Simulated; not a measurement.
# Run report: PtSe$_{2}$, single-point calculation

The run: single-point calculation of PtSe$_{2}$ (C2/m, 6 atoms in the cell). Method and program: DFT, PBE, dispersion d3bj, plane waves, PAW, no spin polarisation.

The structure derives from an entry of the Crystallography Open Database. Some settings of this run were made unusual or wrong on purpose. Figures and captions count atoms from 1; the log counts them from 0 in places.

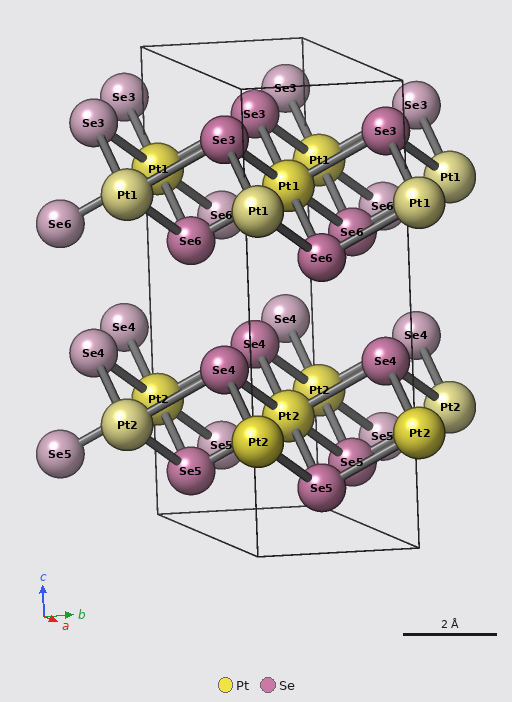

Figure 1. The input geometry (ball-and-stick view of the cell 2 times as large as that of the calculation, set on its symmetry axes, seen slightly off an axis; neighbours outside the cell are drawn fainter; atoms are numbered from 1 in the order of the input). An atom can appear more than once, as a periodic image. Near neighbours in the periodic cell (some may lie outside the picture): Pt has 6 Se at 2.49 Å; Se has 3 Pt at 2.49 Å.

**Input**
```yaml
crystal:
  lattice:
    - [-3.7240006046, 0.0, 0.0]
    - [-1.8620003023, -3.2250791273, 0.0]
    - [-0.9311863512, -0.5376206905, 10.124]
  atoms:
    - { symbol: Pt, position: [-0.125025, -0.125025, 0.75] }
    - { symbol: Pt, position: [-0.041675, -0.041675, 0.25] }
    - { symbol: Se, position: [0.1874708333, 0.1874708333, 0.875] }
    - { symbol: Se, position: [0.2708208333, 0.2708208333, 0.375] }
    - { symbol: Se, position: [0.6458291667, 0.6458291667, 0.125] }
    - { symbol: Se, position: [0.5624791667, 0.5624791667, 0.625] }
basis:
  ecutwfc: 420
kpoints:
  mp_grid: { grid: [14, 14, 5] }
hamiltonian:
  xc: pbe
  dispersion: d3bj
scf:
  occupations: { method: gaussian, width: 0.15 }
  convergence: { dr2_threshold: 1.0e-16 }
  max_iter: 100
output:
  forces: true
  eigenvalues: true
  stress: true
```

Run as:
```bash
dft run input.yaml --threads 2 --pin off --max-ram 5120MiB --backend cpu --events-out ev --progress --plain --runs-dir out
```

**The program's output**
```
Engine: dft, x86_64-unknown-linux-gnu
Pseudopotentials: kind: paw
Pseudopotential: Pt, paw, valence charge 18, recommended cutoff 420 eV (normal), Pt.paw
Pseudopotential: Se, paw, valence charge 16, recommended cutoff 420 eV (normal), Se.paw
Functional definition: PBE
  parameter kappa = 0.804
  parameter beta = 0.06672455060314922
  exchange = pbe_x(kappa = kappa, mu = beta*pi^2/3)
  correlation = pbe_c(beta = beta)
Crystal: 6 atoms, lattice volume = 121.591 Å³
Basis set: ecut = 420 eV, 2377 PW (Γ), exchange–correlation on 50×50×144 points (8 copies of the dense FFT grid, shifted against one another)
Bands: 60, of which v1, the nominal top of the filled ones, is band 50 counted from 1 (49 counted from 0)
Symmetry: 4 space group operations
Space group: C2/m (ITA 12), of the structure as read, at distance tolerance 5.0e-5 Å
k-points: 267 of 980
Non-local potential: Pt, projectors of the file, l = 0: 3, l = 1: 2, l = 2: 2, l = 3: 1
Non-local potential: Se, projectors of the file, l = 0: 2, l = 1: 2, l = 2: 3, l = 3: 1
PAW form: soft (Blöchl's): semilocal exchange-correlation on the pseudo side does not see the compensation charge
PAW one-centre angular grid: Pt, 590 points (default); XC on 64 Gauss nodes
PAW one-centre angular grid: Se, 590 points (default); XC on 64 Gauss nodes
Initial density: superposition of atomic densities (neutral atoms: chi_scale 0, normalization atom), corrected by the library's trained network
Initial wavefunctions: pseudopotential atomic-orbital guess
Functional: x = pbe(κ = 0.804, μ = 0.2195149727645171), c = pbe(β = 0.06672455060314922)
SCF iter   1: F=—  HF=-46927.243463 eV  |F-HF|=—  |Δ(HF+E_count)|=         —  Δρ=2.69e-3  dr2=1.22e-2  ethr=1.77e-3  ⟨swp⟩=5.4  Hψ=54276  notcnv=0  defer=45
preconditioner: auto → LDOS  [metal: Δε(μ)=0.009 eV  Ē_g=10.173 eV  σ=0.150 eV  W_gap=0.04  n_scr=44 (ndim 8)  ℏωp=22.3 eV  f_vac=0.047  D(μ)=1.20/eV (n_scr^D=4)  β→1.0]
SCF iter   2: F=—  HF=-46927.246755 eV  |F-HF|=—  |Δ(HF+E_count)|=   3.29e-3  Δρ=1.65e-3  dr2=1.70e-2  ethr=1.22e-5  ⟨swp⟩=2.0  Hψ=24291  notcnv=0  defer=79
SCF iter   3: F=—  HF=-46927.244872 eV  |F-HF|=—  |Δ(HF+E_count)|=   1.88e-3  Δρ=4.24e-4  dr2=1.59e-3  ethr=1.22e-5  ⟨swp⟩=2.0  Hψ=19657  notcnv=0  defer=79
SCF iter   4: F=—  HF=-46927.244721 eV  |F-HF|=—  |Δ(HF+E_count)|=   1.51e-4  Δρ=1.52e-4  dr2=4.36e-5  ethr=1.59e-6  ⟨swp⟩=2.0  Hψ=17709  notcnv=0  defer=79
SCF iter   5: F=—  HF=-46927.244683 eV  |F-HF|=—  |Δ(HF+E_count)|=   3.75e-5  Δρ=2.16e-5  dr2=7.59e-7  ethr=4.36e-8  ⟨swp⟩=2.0  Hψ=20491  notcnv=0  defer=79
SCF iter   6: F=—  HF=-46927.244684 eV  |F-HF|=—  |Δ(HF+E_count)|=   2.67e-7  Δρ=7.96e-6  dr2=1.20e-7  ethr=7.59e-10  ⟨swp⟩=2.0  Hψ=20951  notcnv=0  defer=79
SCF iter   7: F=—  HF=-46927.244684 eV  |F-HF|=—  |Δ(HF+E_count)|=   2.44e-8  Δρ=2.35e-6  dr2=9.02e-9  ethr=1.20e-10  ⟨swp⟩=2.0  Hψ=20907  notcnv=0  defer=79
SCF iter   8: F=—  HF=-46927.244684 eV  |F-HF|=—  |Δ(HF+E_count)|=   6.66e-9  Δρ=7.83e-7  dr2=1.25e-9  ethr=9.02e-12  ⟨swp⟩=2.0  Hψ=20935  notcnv=0  defer=79
SCF iter   9: F=—  HF=-46927.244684 eV  |F-HF|=—  |Δ(HF+E_count)|=  1.67e-10  Δρ=2.16e-7  dr2=4.39e-11  ethr=1.25e-12  ⟨swp⟩=2.0  Hψ=19927  notcnv=0  defer=79
SCF iter  10: F=—  HF=-46927.244684 eV  |F-HF|=—  |Δ(HF+E_count)|=  5.09e-11  Δρ=5.32e-8  dr2=2.26e-12  ethr=4.39e-14 (applied; sched 1.00e-12)  ⟨swp⟩=2.0  Hψ=20929  notcnv=0  defer=1022
SCF iter  11: F=—  HF=-46927.244684 eV  |F-HF|=—  |Δ(HF+E_count)|=    0.00e0  Δρ=1.35e-8  dr2=1.63e-13  ethr=2.26e-15 (applied; sched 1.00e-12)  ⟨swp⟩=2.0  Hψ=21024  notcnv=0  defer=1022
SCF iter  12: F=—  HF=-46927.244684 eV  |F-HF|=—  |Δ(HF+E_count)|=    0.00e0  Δρ=4.00e-9  dr2=5.31e-14  ethr=1.63e-16 (applied; sched 1.00e-12)  ⟨swp⟩=2.0  Hψ=27740  notcnv=0  defer=1022
SCF iter  13: F=—  HF=-46927.244684 eV  |F-HF|=—  |Δ(HF+E_count)|=    0.00e0  Δρ=1.23e-9  dr2=1.21e-15  ethr=5.31e-17 (applied; sched 1.00e-12)  ⟨swp⟩=2.0  Hψ=20762  notcnv=0  defer=1022
SCF iter  14: F=-46927.244684 eV  HF=-46927.244684 eV  |F-HF|=0.00e0  |Δ(HF+E_count)|=    0.00e0  Δρ=2.67e-10  dr2=8.09e-17  ethr=1.00e-12  ⟨swp⟩=6.0  Hψ=50587  notcnv=0
SCF 1 converged in 14 iterations: F = -46927.244684 eV  dr2 = 8.09e-17
  greatest PAW one-centre occupation: 1.000 electrons in one spin orbital (limit 2), on the Pt atom at site 1 (counted from 0), in its partial waves of l = 0
```

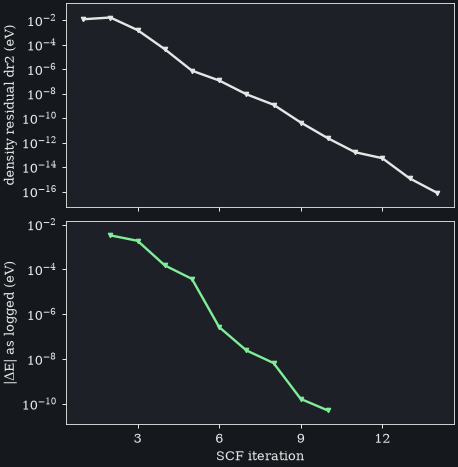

Figure 2. Convergence of the self-consistent field: density residual dr2 and size of the energy change against the SCF iteration. The residual falls almost steadily, with no more than small rises.

```
SCF converged after 14 iterations
Free energy (F): -46927.244684 eV
Harris-Foulkes:  -46927.244684 eV  (|F-HF|=0.00e0)
Internal energy: -46927.231067 eV  (E = F + TS)
E sigma→0 (E₀):  -46927.237875 eV
Entropy (-TS):   -0.013617 eV (-2.269 meV/atom)
Fermi energy:    13.322197 eV
--- Per-component energies (eV) ---
  E_band       = -1915.183469
  E_kinetic    = 1753.397528
  E_local      = -13607.488550  (includes V_loc(G=0)·N_el)
  E_nonlocal   = -1980.869164
  E_hartree    = 6314.247196
  E_xc         = -943.003838
  E_vxc        = -1002.028692  (∫ρ·V_xc dr)
  E_paw        = -26555.877216  (= ΣΔE_a)
  E_vpaw       = 293.312986  (= ΣTr[D̂ρ^β])
  E_aug_tail   = -0.001970  (compensation charges beyond the density's cutoff)
  E_ewald      = -11904.775360
  E_disp       = -2.859693  (pairwise vdW)
  E_smearing   = -0.013617  (= −TS)
  E_closure    = 0.000000  (closes the sum)
  Σ components = -46927.244684   (vs F -46927.244684, Δ=0.00e0)
--- Forces (eV/Å), atoms counted from 1 ---
  atom   1  Pt     0.04893288     0.02825141    -0.15937346
  atom   2  Pt    -0.04893288    -0.02825141     0.15937346
  atom   3  Se    -0.14389893    -0.08308009     0.37814671
  atom   4  Se     0.01213312     0.00700506     0.59903338
  atom   5  Se     0.14389893     0.08308009    -0.37814671
  atom   6  Se    -0.01213312    -0.00700506    -0.59903338
  max |Σ_I F_I| component: 2.78e-17 eV/Å
--- Stress (GPa, compression-positive) ---
        4.005510      -0.429419       0.436057
       -0.429419       4.501360       0.251758
        0.436057       0.251758       3.794019
  P = ⅓ Tr σ = 4.1003 GPa (41.003 kbar)
--- Band table (eV; the first three rows and the last of 267) ---
  k-point 0: bands = ["-86.1928", "-86.1928", "-40.4564", "-40.4563", "-40.4449", "-40.4449", "-40.3498", "-40.3498", "-35.2307", "-35.2303", "-35.2294", "-35.2293", "-35.2277", "-35.2274", "-35.2266", "-35.2263", "-35.2212", "-35.2170", "-35.2145", "-35.2140", "-35.2122", "-35.2104", "-35.2102", "-35.2097", "-35.2083", "-35.2071", "-35.2053", "-35.2052", "-2.4131", "-1.8123", "-0.7055", "0.4418", "6.0634", "6.8155", "6.8659", "6.8694", "6.9161", "7.9144", "9.2845", "9.2865", "9.2979", "9.3088", "10.3379", "10.7791", "11.5744", "11.6360", "12.0038", "12.0571", "12.3954", "13.7596", "14.6590", "15.1283", "15.3291", "15.7699", "16.9642", "17.5265", "17.9977", "19.6673", "20.2289", "20.3399"]
  k-point 1: bands = ["-86.1928", "-86.1928", "-40.4564", "-40.4564", "-40.4449", "-40.4449", "-40.3498", "-40.3498", "-35.2308", "-35.2303", "-35.2294", "-35.2293", "-35.2278", "-35.2274", "-35.2266", "-35.2263", "-35.2211", "-35.2171", "-35.2146", "-35.2139", "-35.2121", "-35.2104", "-35.2103", "-35.2096", "-35.2083", "-35.2071", "-35.2053", "-35.2052", "-2.3747", "-1.9067", "-0.5661", "0.3420", "6.2101", "6.8225", "6.8531", "6.8824", "6.9084", "7.6734", "9.2848", "9.2868", "9.2997", "9.3068", "10.4570", "10.7654", "11.6804", "11.7387", "11.9259", "12.1490", "12.3185", "13.5023", "14.7733", "15.0210", "15.4298", "15.6776", "17.0313", "17.7624", "17.8855", "19.4721", "20.1990", "20.2437"]
  k-point 2: bands = ["-86.1928", "-86.1928", "-40.4564", "-40.4564", "-40.4449", "-40.4449", "-40.3498", "-40.3498", "-35.2308", "-35.2302", "-35.2294", "-35.2293", "-35.2278", "-35.2274", "-35.2266", "-35.2263", "-35.2211", "-35.2172", "-35.2147", "-35.2138", "-35.2119", "-35.2106", "-35.2104", "-35.2096", "-35.2083", "-35.2071", "-35.2053", "-35.2052", "-2.2642", "-2.0914", "-0.2574", "0.0814", "6.6043", "6.8375", "6.8443", "6.8916", "6.8922", "7.1544", "9.2834", "9.2922", "9.3012", "9.3020", "10.6229", "10.7230", "11.7813", "11.8539", "12.1689", "12.2255", "12.2416", "12.9039", "14.9136", "15.0325", "15.4504", "15.5264", "17.2356", "17.5622", "18.3608", "18.9871", "20.1131", "20.3082"]
  k-point 266: bands = ["-86.1926", "-86.1926", "-40.4664", "-40.4664", "-40.4477", "-40.4477", "-40.3491", "-40.3491", "-35.2309", "-35.2308", "-35.2289", "-35.2287", "-35.2282", "-35.2278", "-35.2267", "-35.2264", "-35.2203", "-35.2160", "-35.2145", "-35.2136", "-35.2123", "-35.2112", "-35.2104", "-35.2104", "-35.2079", "-35.2067", "-35.2052", "-35.2049", "-0.8692", "-0.6130", "-0.3317", "-0.1266", "5.6771", "5.9604", "7.3646", "7.4372", "7.6622", "7.9012", "8.1900", "8.7261", "9.7437", "9.8054", "9.8101", "9.8850", "9.9838", "10.0331", "10.1359", "10.2151", "10.8294", "11.3684", "14.3544", "14.7276", "15.1470", "15.1851", "16.7071", "17.6026", "18.4890", "19.0596", "21.1790", "21.4742"]
```

**Outcome**

- outcome: converged
- space group (tolerance 0.01 Å): C2/m (12)
- electrons treated: 100
- free energy: −46927.2447 eV
- Fermi energy: 13.322 eV
- gap on the k-point mesh: none (metallic)
- pressure: 4.10 GPa
- largest force (length of the vector): 0.599 eV/Å
- hardware: 2 threads of Intel Xeon (Sapphire Rapids), 32 GiB of memory available, shared host
- wall time: 46 s (CPU time 91 s)
- peak memory: 1.4 GiB

A setting was made wrong on purpose: an extremely tight threshold (`scf.convergence.dr2_threshold`). The threshold was met all the same, at the cost of more iterations.
